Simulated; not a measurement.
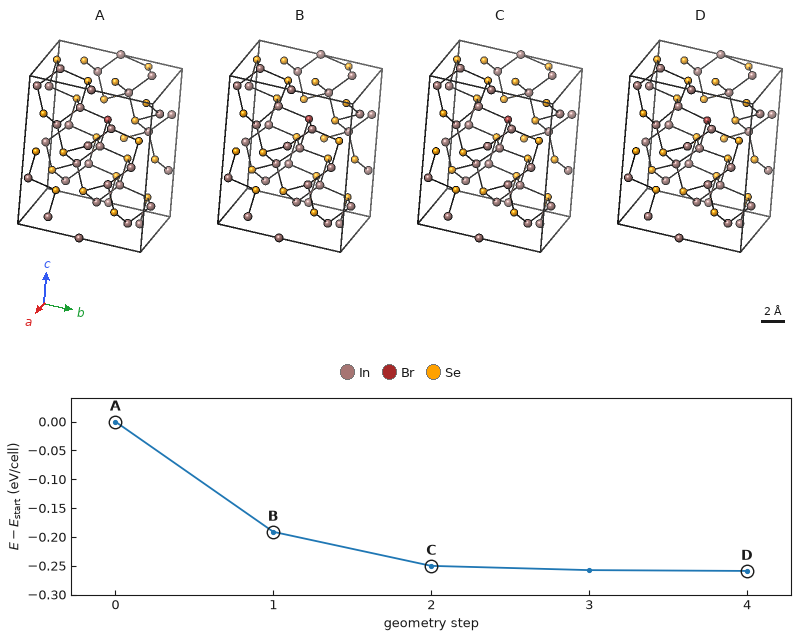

Frames of a relaxation of a defect cell of composition In24Se23Br, marked on the history of the run. A ball-and-stick model of the cell of the calculation (origin shifted), seen slightly off an axis.

Case: Br on a Se site (a), charge +0, atoms relaxed at the host's cell.

The calculation used an electronic-structure code, DFT PBE+D3(BJ), scalar-relativistic, plane waves, PAW. (plane-wave cutoff 420 eV; k-point mesh 2 × 2 × 2; occupations gaussian; smearing width 0.02 eV; mesh shifted by (0.5, 0.5, 0.5); collinear spin; atoms relaxed in a fixed cell; force threshold 0.025 eV/Å; at most 45 steps)

Question: What happens along the run?

Answer: The atom that moves furthest is an In atom (0.21 Å roughly along [−2 −1 −3]). Largest moves by element: In 0.21 Å, Br 0.07 Å, Se 0.05 Å. The cell stays as it was. Among the contacts that change: Br–In 2.661 → 2.828 Å, In–Se 2.661 → 2.641 Å, In–Se 2.661 → 2.675 Å, In–In 2.793 → 2.806 Å. Among the angles between lasting bonds that change: In–In–Br 118.9° → 113.6°, In–Se–In 98.6° → 94.3°, In–In–Se 118.9° → 123.1°. Over 4 geometry steps the energy falls by 0.259 eV per cell of the calculation. The largest force component goes from 1.2 to 0.015 eV/Å. The program noted that the starting moments weren't kept. From step 0 to 1: an In atom moves most (0.20 Å), energy −0.191 eV per cell of the calculation. From step 1 to 2: the Br atom moves most (0.11 Å), energy −59.1 meV per cell of the calculation. From step 2 to 4: the Br atom moves most (0.11 Å), energy −8.8 meV per cell of the calculation.

```csv
step,"E − E(0), meV/atom","largest force component, eV/Å"
0,0.00,1.1738
1,-3.98,0.5245
2,-5.21,0.1667
3,-5.36,0.0653
4,-5.39,0.0148
```

Run time: the PBE+D3(BJ) relaxation behind this (48 atoms in its input) took 12 min of wall time on 4 threads of Intel Xeon 6975P-C (Granite Rapids), with a peak memory of 7 GiB. Command: `dft run input.yaml --threads 4 --pin off --max-ram 10240MiB --backend cpu --events-out ev --progress --plain --runs-dir out`. The machine was shared, so the time is rough. The program was a development build.
